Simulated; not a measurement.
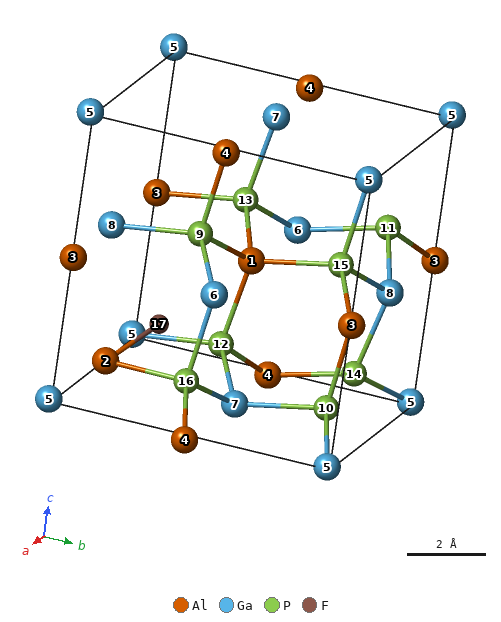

Figure 1. The input geometry (ball-and-stick view of the cell of the calculation, seen slightly off an axis; atoms are numbered from 1 in the order of the input). An atom can appear more than once, as a periodic image.

# Nudged elastic band of Al₄Ga₄P₈F (charge −1) (part 1 of 2)

System: Al₄Ga₄P₈F (defect cell, 17 atoms in the cell, total charge −1).
Method: DFT PBE, scalar-relativistic, plane waves, PAW, no spin polarisation.

The structure derives from a Materials Project entry. It belongs to a series of runs on one base structure; here: climbing-image band for the jump of F by 0.95 A. Figures and captions count atoms from 1; the log counts them from 0 in places.

What the program printed
```
Warning: neb: disabling space-group detection — the band's intermediate images generally break the endpoint symmetry, so no spatial operation reduces the k-mesh or symmetrises the density, except that a semilocal band can use its path's symmetry ahead of convergence; time reversal is kept, so that k and −k are solved as one point where they differ and the mesh holds both, and exact exchange and, on two spinor components, a DFT+U term hold to it where the run has them: on two components no moment then forms, and a state that bears one, which a typed moment (crystal.atoms[].spin; refused beside efield: under a hybrid functional) reaches, can lie lower, under hf by electronvolts; crystal.symmetry.detect: false (a key that needs symmetry detection or time reversal refuses this as the deck is read) with time_reversal: false beside it drops time reversal too
Engine: dft, x86_64-unknown-linux-gnu
Pseudopotentials: kind: paw
Pseudopotential: Al, paw, valence charge 3, recommended cutoff 420 eV (normal), Al.paw
Pseudopotential: Ga, paw, valence charge 13, recommended cutoff 420 eV (normal), Ga.paw
Pseudopotential: P, paw, valence charge 5, recommended cutoff 420 eV (normal), P.paw
Pseudopotential: F, paw, valence charge 7, recommended cutoff 420 eV (normal), F.paw
Functional definition: PBE
  parameter kappa = 0.804
  parameter beta = 0.06672455060314922
  exchange = pbe_x(kappa = kappa, mu = beta*pi^2/3)
  correlation = pbe_c(beta = beta)
parallel-image band execution: 4 concurrent image workers
NEB image 0
Crystal: 17 atoms, lattice volume = 334.068 Å³
Basis set: ecut = 420 eV, 6463 PW (Γ), exchange–correlation on 108×108×108 points (8 copies of the dense FFT grid, shifted against one another)
Bands: 73, of which v1, the nominal top of the filled ones, is band 56 counted from 1 (55 counted from 0)
Symmetry: 1 space group operations
k-points: 14 of 27 (time reversal used)
Non-local potential: Al, projectors of the file, l = 0: 2, l = 1: 2, l = 2: 1
Non-local potential: Ga, projectors of the file, l = 0: 2, l = 1: 2, l = 2: 3, l = 3: 1
Non-local potential: P, projectors of the file, l = 0: 2, l = 1: 2, l = 2: 2
Non-local potential: F, projectors of the file, l = 0: 2, l = 1: 2, l = 2: 1
PAW form: soft (Blöchl's): semilocal exchange-correlation on the pseudo side does not see the compensation charge
PAW one-centre angular grid: Al, 110 points (default); XC on 64 Gauss nodes
PAW one-centre angular grid: Ga, 590 points (default); XC on 64 Gauss nodes
PAW one-centre angular grid: P, 110 points (default); XC on 64 Gauss nodes
PAW one-centre angular grid: F, 110 points (default); XC on 64 Gauss nodes
Initial density: superposition of atomic densities (neutral atoms scaled as one to the charged cell's electrons: chi_scale 0, normalization atom), corrected by the library's trained network
Initial wavefunctions: pseudopotential atomic-orbital guess
Functional: x = pbe(κ = 0.804, μ = 0.2195149727645171), c = pbe(β = 0.06672455060314922)
SCF iter   1: F=—  HF=-24136.577464 eV  |F-HF|=—  |Δ(HF+E_count)|=         —  Δρ=2.49e-2  dr2=2.27e0  ethr=1.77e-3  ⟨swp⟩=9.2  Hψ=5304  notcnv=0  defer=27
preconditioner: auto → Resta (q_TF=auto, 2.274 Å⁻¹)  ε∞=4.6  [insulator: Δε(μ)=1.239 eV  Ē_g=11.280 eV  σ=0.020 eV  W_gap=1.00  n_scr=58 (ndim 8)  ℏωp=21.3 eV  f_vac=0.000  D(μ)=0.00/eV (n_scr^D=0)  ε∞_Penn≈4.6]
SCF iter   2: F=—  HF=-24135.881619 eV  |F-HF|=—  |Δ(HF+E_count)|=   6.96e-1  Δρ=5.59e-3  dr2=1.61e-1  ethr=1.77e-3  ⟨swp⟩=3.0  Hψ=2103  notcnv=0  defer=153
SCF iter   3: F=—  HF=-24135.777421 eV  |F-HF|=—  |Δ(HF+E_count)|=   1.04e-1  Δρ=3.86e-3  dr2=5.93e-2  ethr=1.44e-4  ⟨swp⟩=2.5  Hψ=1774  notcnv=0  defer=153
SCF iter   4: F=—  HF=-24135.760978 eV  |F-HF|=—  |Δ(HF+E_count)|=   1.64e-2  Δρ=8.04e-4  dr2=2.49e-3  ethr=5.29e-5  ⟨swp⟩=3.0  Hψ=1806  notcnv=0  defer=153
SCF iter   5: F=—  HF=-24135.764348 eV  |F-HF|=—  |Δ(HF+E_count)|=   3.37e-3  Δρ=6.61e-4  dr2=9.44e-4  ethr=2.22e-6  ⟨swp⟩=3.0  Hψ=1813  notcnv=0  defer=153
SCF iter   6: F=—  HF=-24135.764275 eV  |F-HF|=—  |Δ(HF+E_count)|=   7.32e-5  Δρ=3.68e-4  dr2=2.95e-4  ethr=8.43e-7  ⟨swp⟩=2.1  Hψ=1660  notcnv=0  defer=153
SCF iter   7: F=—  HF=-24135.764208 eV  |F-HF|=—  |Δ(HF+E_count)|=   6.68e-5  Δρ=1.06e-4  dr2=2.88e-5  ethr=2.64e-7  ⟨swp⟩=2.0  Hψ=1804  notcnv=0  defer=153
SCF iter   8: F=—  HF=-24135.764157 eV  |F-HF|=—  |Δ(HF+E_count)|=   5.10e-5  Δρ=2.70e-5  dr2=2.31e-6  ethr=2.57e-8  ⟨swp⟩=2.0  Hψ=1731  notcnv=0  defer=153
SCF iter   9: F=-24135.764158 eV  HF=-24135.764158 eV  |F-HF|=3.94e-8  |Δ(HF+E_count)|=   1.00e-6  Δρ=3.19e-6  dr2=4.05e-8  ethr=8.93e-11  ⟨swp⟩=4.1  Hψ=4250  notcnv=0
SCF 1 converged in 9 iterations: F = -24135.764158 eV  dr2 = 4.05e-8
  greatest PAW one-centre occupation: 0.995 electrons in one spin orbital (limit 2), on the Ga atom at site 6 (counted from 0), in its partial waves of l = 2
NSCF: frozen V_eff on 14 k-points
NEB image 6
SCF iter   1: F=—  HF=-24136.577418 eV  |F-HF|=—  |Δ(HF+E_count)|=         —  Δρ=2.49e-2  dr2=2.26e0  ethr=1.77e-3  ⟨swp⟩=9.1  Hψ=5239  notcnv=0  defer=26
SCF iter   2: F=—  HF=-24135.881519 eV  |F-HF|=—  |Δ(HF+E_count)|=   6.96e-1  Δρ=5.57e-3  dr2=1.61e-1  ethr=1.77e-3  ⟨swp⟩=3.0  Hψ=2102  notcnv=0  defer=153
SCF iter   3: F=—  HF=-24135.777337 eV  |F-HF|=—  |Δ(HF+E_count)|=   1.04e-1  Δρ=3.86e-3  dr2=5.91e-2  ethr=1.44e-4  ⟨swp⟩=2.5  Hψ=1779  notcnv=0  defer=153
SCF iter   4: F=—  HF=-24135.760979 eV  |F-HF|=—  |Δ(HF+E_count)|=   1.64e-2  Δρ=8.03e-4  dr2=2.48e-3  ethr=5.27e-5  ⟨swp⟩=3.0  Hψ=1804  notcnv=0  defer=153
SCF iter   5: F=—  HF=-24135.764318 eV  |F-HF|=—  |Δ(HF+E_count)|=   3.34e-3  Δρ=6.05e-4  dr2=8.03e-4  ethr=2.21e-6  ⟨swp⟩=2.9  Hψ=1757  notcnv=0  defer=153
SCF iter   6: F=—  HF=-24135.764305 eV  |F-HF|=—  |Δ(HF+E_count)|=   1.27e-5  Δρ=4.08e-4  dr2=3.60e-4  ethr=7.17e-7  ⟨swp⟩=2.1  Hψ=1660  notcnv=0  defer=153
SCF iter   7: F=—  HF=-24135.764208 eV  |F-HF|=—  |Δ(HF+E_count)|=   9.68e-5  Δρ=1.02e-4  dr2=2.69e-5  ethr=3.21e-7  ⟨swp⟩=2.0  Hψ=1804  notcnv=0  defer=153
SCF iter   8: F=—  HF=-24135.764157 eV  |F-HF|=—  |Δ(HF+E_count)|=   5.08e-5  Δρ=2.36e-5  dr2=1.92e-6  ethr=2.40e-8  ⟨swp⟩=2.2  Hψ=1734  notcnv=0  defer=153
SCF iter   9: F=-24135.764158 eV  HF=-24135.764158 eV  |F-HF|=3.30e-8  |Δ(HF+E_count)|=   1.03e-6  Δρ=3.41e-6  dr2=4.28e-8  ethr=8.93e-11  ⟨swp⟩=4.0  Hψ=4227  notcnv=0
SCF 2 converged in 9 iterations: F = -24135.764158 eV  dr2 = 4.28e-8
[... from here on the iterations of each SCF are left out, up to the last one ...]
NSCF: frozen V_eff on 14 k-points
NEB end point (image 0): max|allowed force component| = 1.123e-3 eV/Å (the criterion of neb.relax_end_points is 1.000e-2)
NEB end point (image 6): max|allowed force component| = 1.123e-3 eV/Å (the criterion of neb.relax_end_points is 1.000e-2)
NEB image 1
preconditioner: auto → Resta (q_TF=auto, 2.274 Å⁻¹)  ε∞=4.6  [insulator: Δε(μ)=1.360 eV  Ē_g=11.257 eV  σ=0.020 eV  W_gap=1.00  n_scr=58 (ndim 8)  ℏωp=21.3 eV  f_vac=0.000  D(μ)=0.00/eV (n_scr^D=0)  ε∞_Penn≈4.6]
SCF 3 converged in 10 iterations: F = -24135.661437 eV  dr2 = 3.20e-9
NEB image 2
preconditioner: auto → Resta (q_TF=auto, 2.274 Å⁻¹)  ε∞=4.6  [insulator: Δε(μ)=1.428 eV  Ē_g=11.242 eV  σ=0.020 eV  W_gap=1.00  n_scr=58 (ndim 8)  ℏωp=21.3 eV  f_vac=0.000  D(μ)=0.00/eV (n_scr^D=0)  ε∞_Penn≈4.6]
SCF 4 converged in 10 iterations: F = -24135.531855 eV  dr2 = 2.41e-9
NEB image 3
preconditioner: auto → Resta (q_TF=auto, 2.274 Å⁻¹)  ε∞=4.6  [insulator: Δε(μ)=1.455 eV  Ē_g=11.236 eV  σ=0.020 eV  W_gap=1.00  n_scr=58 (ndim 8)  ℏωp=21.3 eV  f_vac=0.000  D(μ)=0.00/eV (n_scr^D=0)  ε∞_Penn≈4.6]
SCF 5 converged in 9 iterations: F = -24135.482482 eV  dr2 = 6.48e-8
NEB image 4
SCF 6 converged in 10 iterations: F = -24135.531855 eV  dr2 = 4.99e-9
NEB image 5
SCF 7 converged in 10 iterations: F = -24135.661437 eV  dr2 = 3.34e-9
NEB iter   1: max|band force component| = 3.297e-1 eV/Å  barrier→ = 0.2817 eV  barrier← = 0.2817 eV  CI = image 3  Δτ_max = 0.0175 Å  (67 SCF iters)
NEB image 1
Initial density: handed on by an earlier stage of this run
Initial wavefunctions: those handed on with the density
preconditioner: auto → Resta (q_TF=auto, 2.274 Å⁻¹)  ε∞=4.2  [insulator: Δε(μ)=1.317 eV  Ē_g=12.001 eV  σ=0.020 eV  W_gap=1.00  n_scr=58 (ndim 8)  ℏωp=21.3 eV  f_vac=0.000  D(μ)=0.00/eV (n_scr^D=0)  ε∞_Penn≈4.2]
SCF 8 converged in 7 iterations: F = -24135.675831 eV  dr2 = 1.72e-8
NEB image 2
preconditioner: auto → Resta (q_TF=auto, 2.274 Å⁻¹)  ε∞=4.2  [insulator: Δε(μ)=1.440 eV  Ē_g=11.984 eV  σ=0.020 eV  W_gap=1.00  n_scr=58 (ndim 8)  ℏωp=21.3 eV  f_vac=0.000  D(μ)=0.00/eV (n_scr^D=0)  ε∞_Penn≈4.2]
SCF 9 converged in 7 iterations: F = -24135.544580 eV  dr2 = 2.90e-8
NEB image 3
preconditioner: auto → Resta (q_TF=auto, 2.274 Å⁻¹)  ε∞=4.2  [insulator: Δε(μ)=1.496 eV  Ē_g=11.978 eV  σ=0.020 eV  W_gap=1.00  n_scr=58 (ndim 8)  ℏωp=21.3 eV  f_vac=0.000  D(μ)=0.00/eV (n_scr^D=0)  ε∞_Penn≈4.2]
SCF 10 converged in 6 iterations: F = -24135.493075 eV  dr2 = 9.77e-8
NEB image 4
SCF 11 converged in 7 iterations: F = -24135.544581 eV  dr2 = 2.88e-8
NEB image 5
SCF 12 converged in 7 iterations: F = -24135.675831 eV  dr2 = 1.72e-8
NEB iter   2: max|band force component| = 2.460e-1 eV/Å  barrier→ = 0.2711 eV  barrier← = 0.2711 eV  CI = image 3  Δτ_max = 0.0526 Å  (34 SCF iters)
NEB image 1
preconditioner: auto → Resta (q_TF=auto, 2.274 Å⁻¹)  ε∞=4.1  [insulator: Δε(μ)=1.301 eV  Ē_g=12.009 eV  σ=0.020 eV  W_gap=1.00  n_scr=58 (ndim 8)  ℏωp=21.3 eV  f_vac=0.000  D(μ)=0.00/eV (n_scr^D=0)  ε∞_Penn≈4.1]
SCF 13 converged in 7 iterations: F = -24135.688062 eV  dr2 = 1.87e-8
NEB image 2
preconditioner: auto → Resta (q_TF=auto, 2.274 Å⁻¹)  ε∞=4.2  [insulator: Δε(μ)=1.444 eV  Ē_g=11.987 eV  σ=0.020 eV  W_gap=1.00  n_scr=58 (ndim 8)  ℏωp=21.3 eV  f_vac=0.000  D(μ)=0.00/eV (n_scr^D=0)  ε∞_Penn≈4.2]
SCF 14 converged in 7 iterations: F = -24135.547069 eV  dr2 = 2.39e-8
NEB image 3
preconditioner: auto → Resta (q_TF=auto, 2.274 Å⁻¹)  ε∞=4.2  [insulator: Δε(μ)=1.503 eV  Ē_g=11.979 eV  σ=0.020 eV  W_gap=1.00  n_scr=58 (ndim 8)  ℏωp=21.3 eV  f_vac=0.000  D(μ)=0.00/eV (n_scr^D=0)  ε∞_Penn≈4.2]
SCF 15 converged in 7 iterations: F = -24135.500844 eV  dr2 = 3.32e-8
NEB image 4
SCF 16 converged in 7 iterations: F = -24135.547068 eV  dr2 = 2.30e-8
NEB image 5
iter 1 solved again at ethr=1.57e-5 eV; its pass at ethr=3.10e-3 eV (dr2=1.76e-2 eV) is discarded
SCF iter   1: F=—  HF=-24135.694066 eV  |F-HF|=—  |Δ(HF+E_count)|=         —  Δρ=2.53e-3  dr2=1.84e-2  ethr=1.57e-5  ⟨swp⟩=5.6  Hψ=3821  notcnv=0  defer=5
SCF iter   2: F=—  HF=-24135.689032 eV  |F-HF|=—  |Δ(HF+E_count)|=   5.03e-3  Δρ=1.19e-3  dr2=3.19e-3  ethr=1.57e-5  ⟨swp⟩=2.1  Hψ=2000  notcnv=0
SCF iter   3: F=—  HF=-24135.688057 eV  |F-HF|=—  |Δ(HF+E_count)|=   9.75e-4  Δρ=2.90e-4  dr2=1.91e-4  ethr=2.85e-6  ⟨swp⟩=2.1  Hψ=1820  notcnv=0
SCF iter   4: F=—  HF=-24135.688036 eV  |F-HF|=—  |Δ(HF+E_count)|=   2.13e-5  Δρ=1.79e-4  dr2=6.81e-5  ethr=1.70e-7  ⟨swp⟩=3.0  Hψ=2169  notcnv=0
SCF iter   5: F=—  HF=-24135.688061 eV  |F-HF|=—  |Δ(HF+E_count)|=   2.54e-5  Δρ=2.70e-5  dr2=2.49e-6  ethr=6.08e-8  ⟨swp⟩=2.0  Hψ=1923  notcnv=0
SCF iter   6: F=—  HF=-24135.688062 eV  |F-HF|=—  |Δ(HF+E_count)|=   8.52e-7  Δρ=9.24e-6  dr2=2.22e-7  ethr=2.22e-9  ⟨swp⟩=2.0  Hψ=1898  notcnv=0
SCF iter   7: F=-24135.688062 eV  HF=-24135.688062 eV  |F-HF|=7.35e-9  |Δ(HF+E_count)|=   2.07e-7  Δρ=2.09e-6  dr2=1.87e-8  ethr=8.93e-11  ⟨swp⟩=5.0  Hψ=3258  notcnv=0
SCF 17 converged in 7 iterations: F = -24135.688062 eV  dr2 = 1.87e-8
NEB image 1
NSCF: frozen V_eff on 14 k-points
NEB image 2
NSCF: frozen V_eff on 14 k-points
NEB image 4
NSCF: frozen V_eff on 14 k-points
NEB image 5
NSCF: frozen V_eff on 14 k-points
NEB image 3
NSCF: frozen V_eff on 14 k-points
the band table was solved once a step of the walk had ended and its energy, with any forces and stress, was formed, with the checks that follow a solve (4727 applications of the Hamiltonian). They found nothing against the state; the energy, forces and stress were not computed again (output.eigenvalues in the input reference)
NEB iter   3: max|band force component| = 3.346e-2 eV/Å  barrier→ = 0.2633 eV  barrier← = 0.2633 eV  CI = image 3  Δτ_max = 0.0000 Å  (35 SCF iters)
```

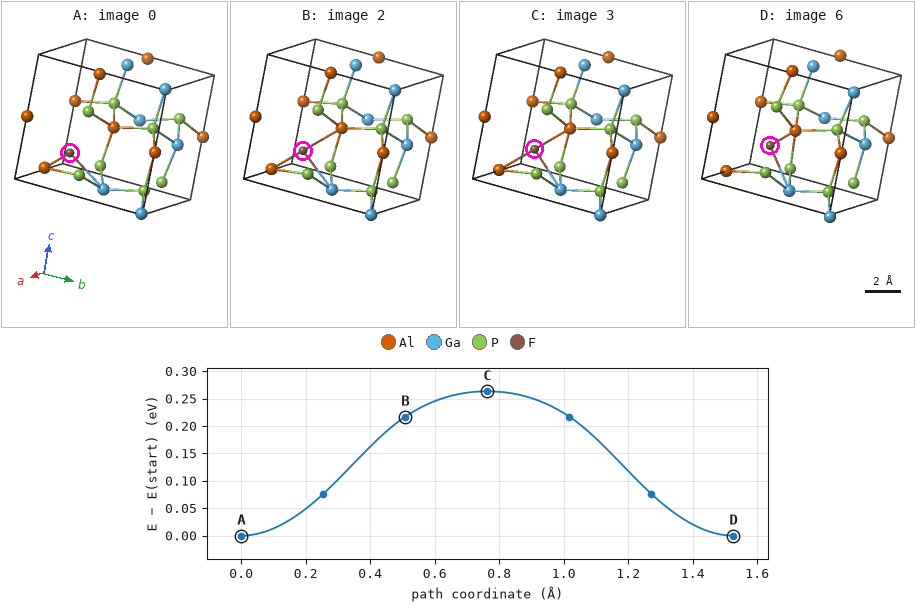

Figure 2. Images of the last band (counted from 0; ball-and-stick, simulation cell, seen slightly off an axis), with the moving atom and its periodic copies ringed, above the energy along the path; the line is a cubic interpolation that uses the forces. The highest image is number 3, 0.263 eV above the start and 0.263 eV above the end (the climbing image); start and end have the same energy. The path is 1.53 Å long, and F17 moves most (0.95 Å). The band converged in 3 iterations.

```
SCF converged after 7 iterations
Free energy (F): -24135.500844 eV
Harris-Foulkes:  -24135.500844 eV  (|F-HF|=6.53e-9)
Internal energy: -24135.500844 eV  (E = F + TS)
E sigma→0 (E₀):  -24135.500844 eV
Fermi energy:    6.715953 eV
--- Per-component energies (eV) ---
  E_band       = -264.265642
  E_kinetic    = 1338.189935
  E_local      = -11190.888427  (includes V_loc(G=0)·N_el)
  E_nonlocal   = 2090.692652
  E_hartree    = 5118.230258
  E_xc         = -1016.932746
  E_vxc        = -948.835190  (∫ρ·V_xc dr)
  E_paw        = -14583.328080  (= ΣΔE_a)
  E_vpaw       = -1789.898461  (= ΣTr[D̂ρ^β])
  E_aug_tail   = 0.001687  (compensation charges beyond the density's cutoff)
  E_ewald      = -5891.466124
  E_smearing   = -0.000000  (= −TS)
  E_closure    = -0.000000  (closes the sum)
  E_deformation_potential = -12.697881  (in the stress; not in F)
  Σ components = -24135.500844   (vs F -24135.500844, Δ=0.00e0)
--- Forces (eV/Å), atoms counted from 1 ---
  atom   1  Al    -0.00036025     0.00003324     0.01004526
  atom   2  Al     0.00003612    -0.00036120    -0.01004418
  atom   3  Al    -0.00009447    -0.00009270     0.00000092
  atom   4  Al     0.00042539     0.00042507    -0.00000048
  atom   5  Ga     0.00497808     0.00497714     0.00000104
  atom   6  Ga    -0.00501871    -0.00502095    -0.00000006
  atom   7  Ga     0.00492582    -0.00509412     0.00027432
  atom   8  Ga    -0.00509456     0.00492777    -0.00027328
  atom   9  P      0.01681369     0.00001860     0.02010291
  atom  10  P     -0.00129402     0.00020225    -0.00945589
  atom  11  P      0.00132555     0.00020141    -0.00922843
  atom  12  P     -0.01685316    -0.00000685     0.02020724
  atom  13  P      0.00020002     0.00132616     0.00922667
  atom  14  P     -0.00000663    -0.01685317    -0.02020688
  atom  15  P      0.00020084    -0.00129502     0.00945624
  atom  16  P      0.00001899     0.01681249    -0.02010242
  atom  17  F     -0.00020273    -0.00020062    -0.00000267
  max |Σ_I F_I| component: 4.92e-7 eV/Å
--- Band table (eV; the first three rows and the last of 14) ---
  k-point 0: bands = ["-15.8419", "-8.4200", "-8.3989", "-8.3961", "-8.3900", "-8.3900", "-8.3739", "-8.3739", "-8.3405", "-8.3366", "-8.3366", "-8.3335", "-8.3098", "-8.2961", "-8.2918", "-8.2891", "-8.2891", "-8.2776", "-8.2754", "-8.2754", "-8.2688", "-5.7598", "-4.2352", "-4.2352", "-3.9951", "-3.8487", "-3.3812", "-3.3751", "-3.3751", "-0.4360", "-0.3883", "-0.3883", "0.0142", "0.0192", "0.4548", "0.8779", "1.9733", "2.0164", "2.0164", "3.6297", "3.6477", "3.6477", "4.3394", "4.3395", "4.4227", "5.0472", "5.0720", "5.0720", "5.1070", "5.1601", "5.3474", "5.4552", "5.4552", "5.8863", "5.9641", "5.9641", "7.4676", "7.5591", "7.5591", "7.6813", "7.6813", "7.7223", "7.8169", "8.5301", "8.5306", "8.5797", "10.2253", "10.2253", "10.2577", "10.2610", "10.3843", "10.4287", "10.4931"]
  k-point 1: bands = ["-15.8418", "-8.4151", "-8.4001", "-8.3948", "-8.3905", "-8.3844", "-8.3718", "-8.3668", "-8.3464", "-8.3415", "-8.3369", "-8.3315", "-8.3182", "-8.2977", "-8.2888", "-8.2870", "-8.2862", "-8.2804", "-8.2799", "-8.2743", "-8.2710", "-5.4758", "-4.6880", "-4.0914", "-3.9588", "-3.8210", "-3.6819", "-3.6210", "-3.4973", "-0.0882", "0.0228", "0.0953", "0.3232", "0.4408", "0.8226", "1.2550", "1.9352", "1.9430", "2.6084", "3.1238", "3.1685", "3.4715", "3.6614", "3.7904", "3.8608", "3.9260", "4.2577", "4.2793", "4.6223", "4.7156", "4.9988", "5.0668", "5.4114", "5.4666", "5.8285", "5.8601", "7.9041", "8.0895", "8.2284", "8.4039", "8.5530", "8.8506", "9.1055", "9.3638", "9.5205", "9.7278", "10.5726", "10.5851", "10.6682", "10.6823", "10.7844", "10.9361", "11.0470"]
```

A run of the PBE path search behind this (17 atoms in its input) took 5.1 min (wall time) on 4 threads of Arm Neoverse V1, with a peak memory of 2.2 GiB. The command was `dft run input.yaml --threads 4 --pin off --max-ram 8192MiB --backend cpu --events-out ev --progress --plain --runs-dir out`. The host was shared, so the time is rough. The program was a development build.
